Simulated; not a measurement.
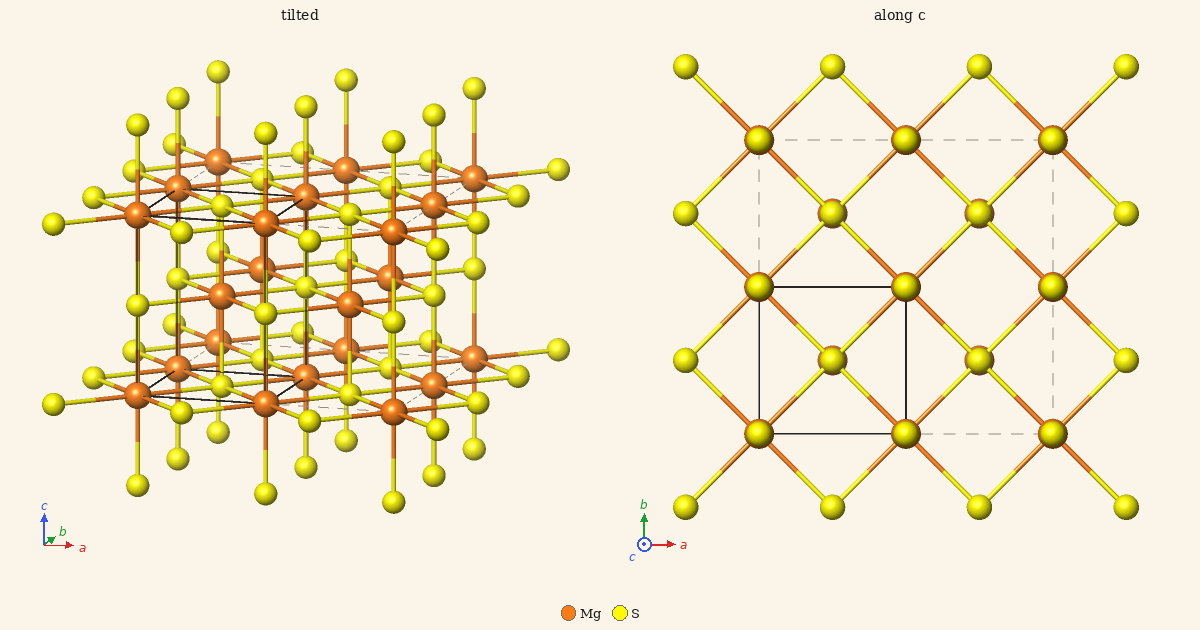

Ball-and-stick model, viewed slightly off an axis and along the c axis. The picture spans 2×2×1 cells, one conventional unit cell being drawn with solid lines. Some neighbours outside the box are added.

What structure is drawn here?

Its composition is MgS. The atoms follow space group I4/mmm (No. 139); the Bravais lattice is body-centred tetragonal. Atoms per cell: 4 (2 Mg, 2 S). The Mg atoms are each bonded to six S in an octahedral arrangement. S sits among six Mg in an octahedral arrangement. The bonds build a three-dimensional framework.

The initial geometry was a structure as deposited in the Crystallography Open Database. The cell was then strained or its atoms displaced on purpose. It went into a calculation with the program.

At this level of theory the cell isn't at rest (stretched, at -7 GPa), so its distances can differ from those at equilibrium, the more so the softer the solid.

Run time: the run behind this (2 atoms in its input) took 9 s of wall time on one thread of Arm Neoverse V2, with a peak memory of 0.29 GiB. The host was shared, so the time is rough. The program was a development build.
